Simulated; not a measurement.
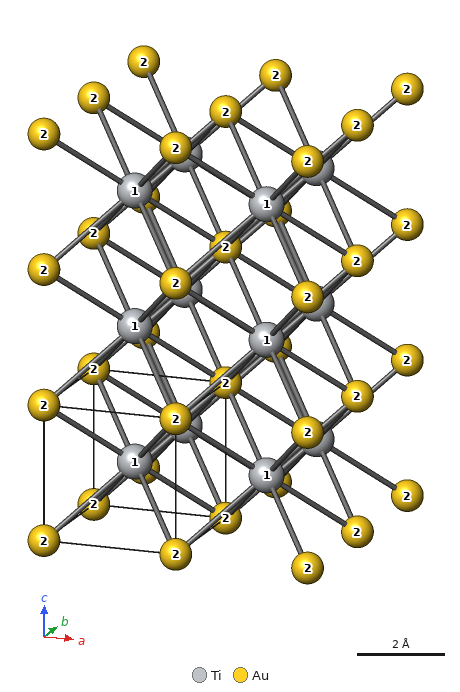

The starting point is a symmetric starting cell of TiAu. The picture is a ball-and-stick view of the cell of the calculation, repeated 2 × 2 × 3 with one cell outlined, seen slightly off an axis.

Method: DFT LDA, scalar-relativistic, plane waves, PAW. Set-up: plane-wave cutoff 420 eV; k-point mesh 14 × 14 × 14; occupations gaussian; smearing width 0.1 eV; no spin polarisation.

The variant: All lengths are scaled by +2.4 % (volume +7.3 %), the atoms keeping their fractional coordinates. No relaxation follows. The starting cell wasn't computed here and needn't be at equilibrium, so the pressure needn't be due to the change alone.

### What does the calculation give for the changed structure?

The pressure is −16.6 GPa (not all of it need come from the change, since the unchanged cell can be under pressure at this level too). All forces vanish by symmetry. Some distances before and after: Au–Ti 2.818 → 2.885 Å. The space group stays Pm-3m (No. 221).

Drawn alike, the variant:

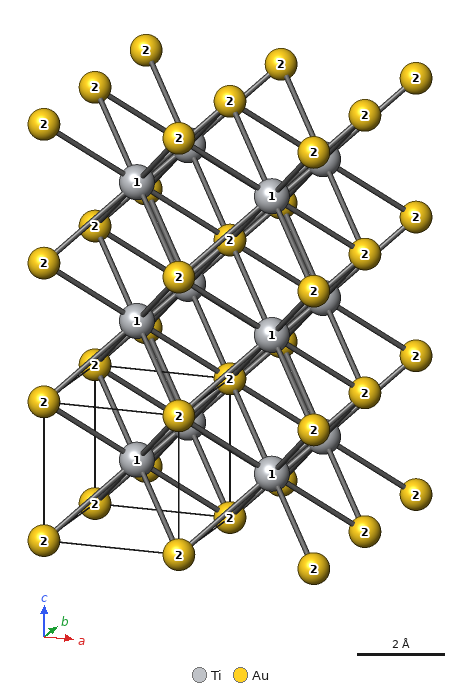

The LDA single point behind this (2 atoms in its input) took 11 s on one thread (processor not recorded). The command was `dft run input.yaml --threads 1 --pin off --max-ram 1331MiB --backend cpu --events-out ev --progress --plain --runs-dir out`. The program was a development build.
